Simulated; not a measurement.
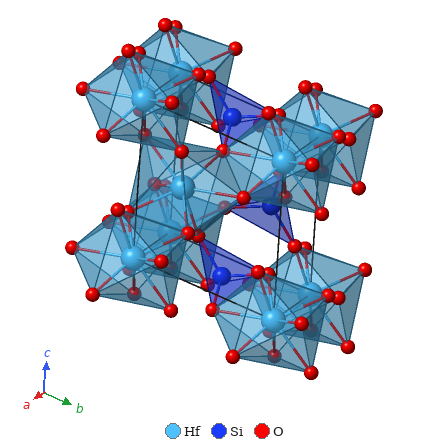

System: Nb on Hf in HfSiO₄. The picture shows the cell.

Structure:
```xyz
12
Lattice="-3.3225 3.3225 3.0075 3.3225 -3.3225 3.0075 3.3225 3.3225 -3.0075" Properties=species:S:1:pos:R:3 pbc="T T T"
Hf    0.0000    0.0000    0.0000
Hf    0.0000    3.3225    1.5037
Si    3.3225    0.0000    1.5037
Si    0.0000    0.0000    3.0075
O     3.3225    2.0985   -1.0893
O     4.5465    0.0000    0.4144
O     2.0985    0.0000    0.4144
O     0.0000    1.2240    1.9182
O     2.0985    3.3225    1.0893
O     3.3225    1.2240    2.5931
O     3.3225   -1.2240    2.5931
O     1.2240    0.0000    4.0968
```

Method: plane-wave DFT with PAW datasets, no spin-orbit coupling: charge states of a defect in a supercell, each relaxed, energies with the Fermi level at the host's valence band top, point-charge and alignment terms added, levels over that top; states with a carrier in a band of the host get no energy and no level, and a charge is named only where none of them lies lower; host gap over the whole zone. Level: PBE.

| setting | value |
| --- | --- |
| host atoms in supercell | 36 |
| wave cutoff | 420 eV |
| k mesh | 2×2×2 |
| k shift | (0, 0, 0) (mesh steps) |
| xc grid | 2 |
| gaussian smearing | 0.02 eV |
| start displacement | 0 Å |
| electrons started on | no chosen atoms |
| host gap | 5.309 eV |

Describe the result: the formation energy of each charge state against the Fermi level.

The stable charge changes at 2.75 eV (+1/0) above the valence band top. Of the charges run, the lowest is +1 at the valence band top, +1 at mid-gap and 0 at the conduction band bottom, 5.31 eV higher. With the Fermi level at mid-gap the formation energy is 3.8 eV against the elements' standard states.

```csv
charge,formation energy with the Fermi level at the valence band top (eV)
+1,1.13
0,3.88
```

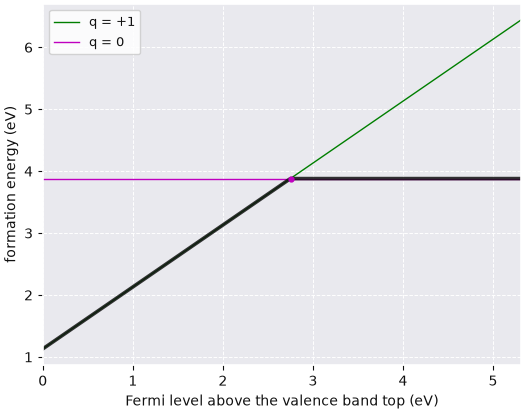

The thick line follows the lowest charge state; the axis spans the host's computed gap.

Keep in mind: no random start, atoms held to the supercell's symmetry; small supercell.

Wall time of the runs with 36 atoms in the input: PBE single point, 2.9 s; PBE relaxation (2 runs), 20 to 38 s each. They ran on 8 threads of Arm Neoverse V2. Launch command: `dft run input.yaml --threads 8 --pin off --max-ram 16384MiB --backend cpu --events-out ev --progress --plain --runs-dir out`. Each time covers all that its run computed. The machines were shared, and the program was a development build.
